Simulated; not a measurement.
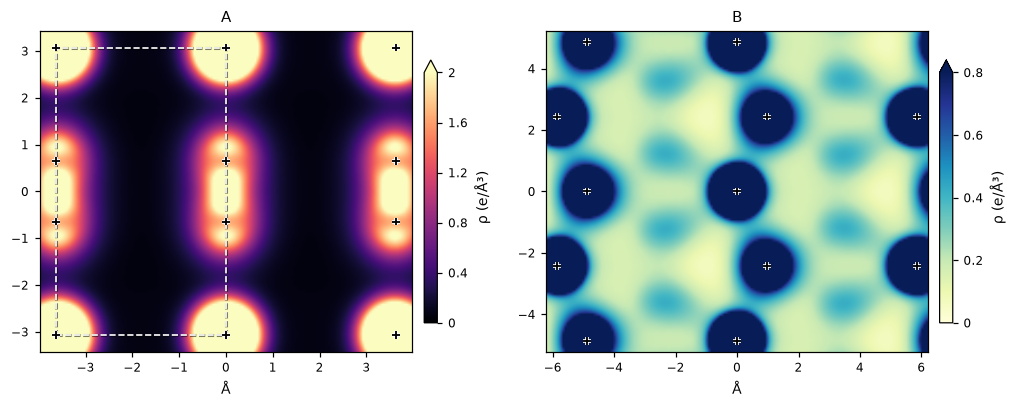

The valence electron density of 2 systems, each on a plane through atoms (crosses mark nuclei in the plane).

Level of theory: DFT r2SCAN, scalar-relativistic, plane waves, PAW.

System 1: TaAs, the (110) plane of the conventional cell. Space group I4₁md; a cell that goes back to a database of computed crystals (as listed there, or changed since), not necessarily the ambient phase.

System 2: YC$_{2}$, the (100) plane of the conventional cell. Space group I4/mmm; changed on purpose from its base cell (volume × 0.97, shape and atoms relaxed); computed pressure about 4 GPa in this cell; computed without spin polarisation.

```yaml
crystal:
  lattice:
    - [3.63058, 0.00000, 0.00000]
    - [0.00000, 3.63058, 0.00000]
    - [0.00000, 0.00000, 6.14884]
  atoms:
    - { symbol: Y, position: [0.00000, 0.00000, 0.00000] }
    - { symbol: Y, position: [0.50000, 0.50000, 0.50000] }
    - { symbol: C, position: [0.00000, 0.00000, 0.39501] }
    - { symbol: C, position: [0.50000, 0.50000, 0.89501] }
    - { symbol: C, position: [0.00000, 0.00000, 0.60499] }
    - { symbol: C, position: [0.50000, 0.50000, 0.10499] }
```

Match each panel to its system.

Answer. Panel A is system 2, YC$_{2}$: the plane holds Y and C. C–C (1.29 Å): ρ is about 2.6 e/Å³ halfway. Panel B is system 1, TaAs: the plane holds Ta and As. Ta–As (2.62 Å): ρ is about 0.42 e/Å³ halfway.

Wall time of the runs: r2SCAN fixed-volume relaxation (3 atoms), 1.8 min; r2SCAN single point (8 atoms), 2.5 min. They ran on one thread of Arm Neoverse V2. Launch command: `dft run input.yaml --threads 1 --pin off --max-ram 2560MiB --backend cpu --events-out ev --progress --plain --runs-dir out`. This isn't a like-for-like benchmark. The hosts were shared, so the times are rough. The program was a development build.
